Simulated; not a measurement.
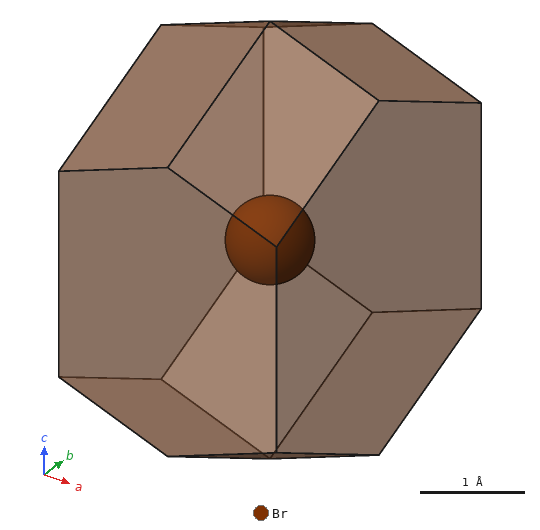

Voronoi cell (the region closer to this atom than to any other), computed from the atomic positions without radii. Central atom: Br (2a) in Br; faces take the colour of the neighbour behind them. The structure is a calculation's input; it may be strained or unrelaxed.

Br, space group Immm (No. 71), a = 2.574 Å, b = 3.440 Å, c = 7.156 Å, α = 90.00°, β = 90.00°, γ = 90.00°

| site | Wyckoff | x | y | z |
| --- | --- | --- | --- | --- |
| Br | 2a | 0.0000 | 0.0000 | 0.0000 |

**Give the Voronoi index ⟨n3,n4,n5,n6,…⟩ (numbers of faces with 3, 4, 5, 6 … edges).**

12 faces, index ⟨0,8,0,4⟩: topologically an elongated dodecahedron.

**What is the volume of this Voronoi cell?**

31.7 Å³, equal to the mean volume per atom.

**Tabulate the neighbours by distance and solid angle.**

| neighbour | faces | distance (Å) | solid angle (% of sphere) |
| --- | --- | --- | --- |
| Br | 2 | 2.57 | 42.8 |
| Br | 2 | 3.44 | 24.5 |
| Br | 8 | 4.17 | 32.7 |

Cost: the LDA single point behind this needed 28 s (wall time) on one thread (processor not recorded). Command: `dft run input.yaml --threads 1 --pin off --max-ram 1228MiB --backend cpu --events-out ev --progress --plain --runs-dir out`. The program was a development build.
